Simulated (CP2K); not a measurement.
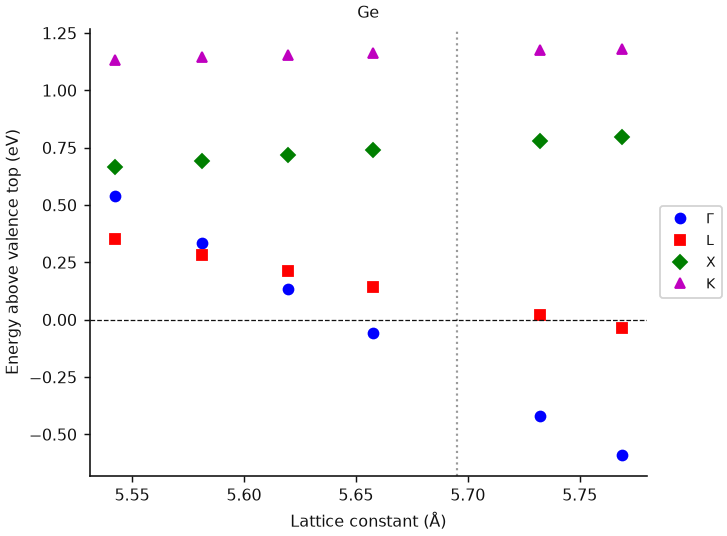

Lowest conduction level at each named k point, counted from the valence-band top at Γ. A negative value at Γ means that the s-like level, then filled, lies under the p-like triplet: the bands are inverted and there is no gap. One run is left out (dotted line).

System: diamond-type Ge, space group Fd-3m (No. 227), 2 atoms in the primitive cell. The cell is scaled uniformly. Level of theory: LDA, GTH_POTENTIALS Ge GTH-PADE-q4; TZVP-MOLOPT-PBE-GTH basis, no spin polarisation, no spin-orbit coupling, 8×8×8 k mesh, Fermi-Dirac smearing of 0.01 eV; code CP2K 2026.2.

```
       cell  Γ (eV)  L (eV)  X (eV)  K (eV)
a = 5.542 Å    0.54    0.35    0.67    1.13
a = 5.581 Å    0.33    0.28    0.69    1.15
a = 5.620 Å    0.14    0.21    0.72    1.16
a = 5.658 Å   −0.06    0.14    0.74    1.16
a = 5.732 Å   −0.42    0.02    0.78    1.18
a = 5.769 Å   −0.59   −0.04    0.80    1.18
```

Estimate the values at a = 5.695 Å.

Fits through the other points against the logarithm of the volume give −0.24 eV at Γ, 0.08 eV at L, 0.76 eV at X and 1.17 eV at K (straight lines). The run itself gives −0.24, 0.08, 0.76 and 1.17 eV, within 0.01 eV of the estimates.

Where does the gap at Γ close?

The gap at Γ closes near a = 5.647 Å, by interpolation; on the side of negative values the bands are inverted.

The basis of atomic orbitals isn't converged, which shifts gaps and empty levels. Spin-orbit coupling is left out, which matters for Ge. Measured Ge has an indirect gap, with the conduction bottom at L. LDA, GGA and most meta-GGA functionals understate gaps. Measured Ge has a positive gap at its own volume; this functional understates it.

Run times: 7 timed runs behind this (LDA single point; inputs of 2 atoms) took 6.2 to 8.9 s of wall time each (median 7.8 s), on one thread of AMD EPYC 9R45 (Zen 5). Launch command: `OMP_NUM_THREADS=1 cp2k.psmp -i ge_eos.inp -o ge_eos.out`. The hosts were shared, so the times are rough.
